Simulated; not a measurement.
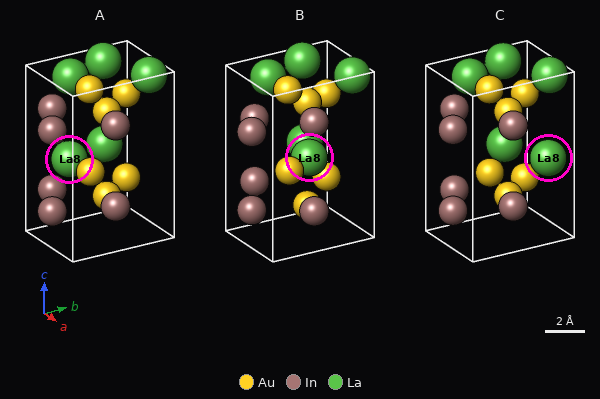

3 geometries from a converged minimum-energy path of a defect cell of composition La5In6Au6 with a La vacancy (17 atoms in the cell), shuffled. Style: spheres-only. Shown: the simulation cell (origin moved), slightly off an axis. The moving atom is ringed, with any periodic copies.

Level of theory: DFT, PAW plane waves, PBE. Settings: plane-wave cutoff 420 eV; k-point mesh 2 × 2 × 2; cold smearing 0.15 eV; 3 movable images; climbing image; force threshold 0.1 eV/Å; iteration limit 40.

Which of them lies highest in energy?

B. In order along the path, whose images run from 0 to 4: C (image 0, 0.00 eV), B (image 2, +1.57 eV), A (image 4, 0.00 eV). It is a vacancy jump: a nearby atom moves into the empty site and leaves its own site empty. A La atom travels furthest, 4.05 Å from end to end, along [−2 −3 0], on a path that bends up to 0.24 Å away from the straight line. At the highest image its nearest neighbour (Au) is 2.87 Å away, against 3.19 Å at the start, and the surrounding atoms stand up to 0.51 Å off the mean of their end positions.

Limits of the set-up: the k-point mesh is coarse for a cell with partly filled bands; the periodic images lie only 7.8 Å apart, so the values are limited by the cell's size.

Time and hardware: the run behind this (17 atoms in its input) took 5.7 min (wall time) on 4 threads of Intel Xeon Platinum 8488C (Sapphire Rapids), with a peak memory of 3 GiB. Command: `dft run input.yaml --threads 4 --pin off --max-ram 8192MiB --backend cpu --events-out ev --progress --plain --runs-dir out`. The host was shared, so the time is rough. The program was a development build.
